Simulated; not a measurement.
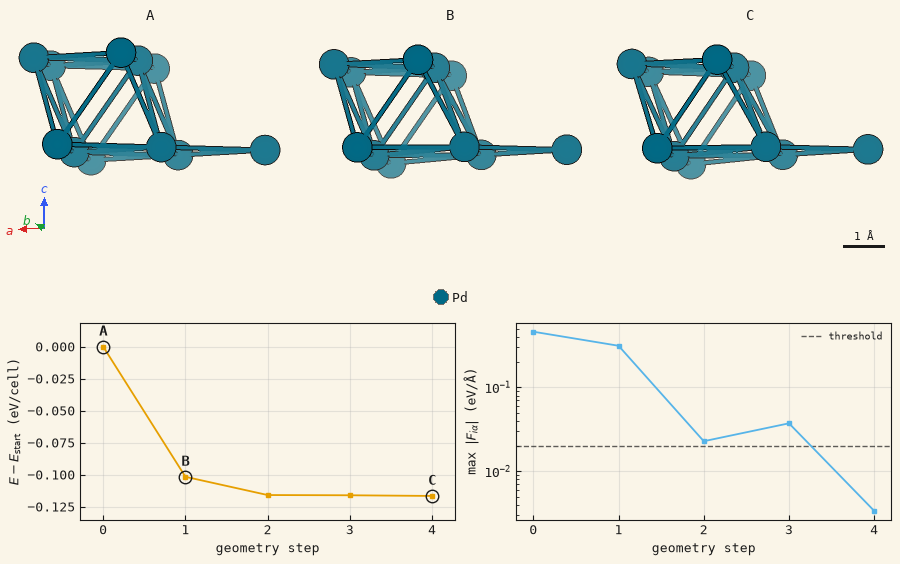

Frames of a constrained relaxation of a slab of composition Pd (cut from the Fm-3m phase), marked on the history of the run. A ball-and-stick model of the atoms within 4.2 Å of the atom that moves most (axes of the 1 × 3 repeat of the cell, outlined in the plane, without the vacuum (origin shifted)), seen from a free direction.

Case: stripe over 2 of 6 cells, two steps. 12 atoms are held fixed.

The calculation used DFT PBE, scalar-relativistic, plane waves, PAW.

Input
```yaml
crystal:
  lattice:
    - [16.7260837545, 0.0, 0.0]
    - [-1.3938403129, 2.4142022395, 0.0]
    - [0.0, 0.0, 21.1045267986]
  atoms:
    - { symbol: Pd, position: [0.0, 0.0, 0.071074799] }
    - { symbol: Pd, position: [0.0555555556, 0.6666666667, 0.178925201] }
    - { symbol: Pd, position: [0.1111111111, 0.3333333333, 0.286775603] }
    - { symbol: Pd, position: [0.1666666667, 0.0, 0.071074799] }
    - { symbol: Pd, position: [0.2222222222, 0.6666666667, 0.178925201] }
    - { symbol: Pd, position: [0.2777777778, 0.3333333333, 0.286775603] }
    - { symbol: Pd, position: [0.3333333333, 0.0, 0.071074799] }
    - { symbol: Pd, position: [0.3888888889, 0.6666666667, 0.178925201] }
    - { symbol: Pd, position: [0.4444444444, 0.3333333333, 0.286775603] }
    - { symbol: Pd, position: [0.5, 1.0, 0.071074799] }
    - { symbol: Pd, position: [0.5555555556, 0.6666666667, 0.178925201] }
    - { symbol: Pd, position: [0.6111111111, 0.3333333333, 0.286775603] }
    - { symbol: Pd, position: [0.6666666667, 0.0, 0.071074799] }
    - { symbol: Pd, position: [0.7222222222, 0.6666666667, 0.178925201] }
    - { symbol: Pd, position: [0.7777777778, 0.3333333333, 0.286775603] }
    - { symbol: Pd, position: [0.8333333333, 0.0, 0.071074799] }
    - { symbol: Pd, position: [0.8888888889, 0.6666666667, 0.178925201] }
    - { symbol: Pd, position: [0.9444444444, 0.3333333333, 0.286775603] }
    - { symbol: Pd, position: [0.0, 0.0, 0.394626005] }
    - { symbol: Pd, position: [0.1666666667, 0.0, 0.394626005] }
    - { symbol: Pd, position: [0.3333333333, 0.0, 0.394626005] }
    - { symbol: Pd, position: [0.5, 0.0, 0.394626005] }
    - { symbol: Pd, position: [0.6666666667, 0.0, 0.394626005] }
    - { symbol: Pd, position: [0.8333333333, 0.0, 0.394626005] }
    - { symbol: Pd, position: [0.0555555556, 0.6666666667, 0.5024764071] }
    - { symbol: Pd, position: [0.2222222222, 0.6666666667, 0.5024764071] }
basis:
  ecutwfc: 420
kpoints:
  mp_grid: { grid: [2, 12, 1] }
hamiltonian:
  xc: pbe
scf:
  occupations: { method: gaussian, width: 0.1 }
output:
  forces: true
  eigenvalues: true
  populations: true
relax:
  adjacent_minimum: "off"
  f_tol: 0.02
  max_steps: 45
  constraints: [{ sites: [0, 1, 3, 4, 6, 7, 9, 10, 12, 13, 15, 16] }]
efield:
  axis: 3
  dipole_correction: true
  ramp_width: 0.04
```

Command:
```bash
dft run input.yaml --threads 4 --pin off --max-ram 9216MiB --backend cpu --events-out ev --progress --plain --runs-dir out
```

Q: What happens along the run?

A: After 4 geometry steps the energy has fallen by 0.117 eV per cell of the calculation. The largest force component left free by the constraints goes from 0.46 to 0.0034 eV/Å. The largest move is that of Pd25, 0.20 Å at 29° to the normal (−c side). The lattice vectors keep their values. Near-neighbour distances that change, for instance: Pd20–Pd25 2.788 → 2.674 Å, Pd19–Pd20 2.788 → 2.894 Å, Pd19–Pd25 2.788 → 2.715 Å, Pd19–Pd24 2.788 → 2.749 Å. Cost: 5.4 min on 4 threads of Intel(R) Xeon(R) 6975P-C (Granite Rapids), on a shared host, peak memory 5.1 GiB. From step 0 to 1: Pd25 moves most (0.19 Å), energy −0.102 eV per cell of the calculation. From step 1 to 4: Pd26 moves most (0.06 Å), energy −15.0 meV per cell of the calculation.

```tsv
step	E − E(0), meV/atom	largest force component, eV/Å
0	0.00	0.4600
1	-3.91	0.3129
2	-4.46	0.0228
3	-4.46	0.0373
4	-4.48	0.0034
```
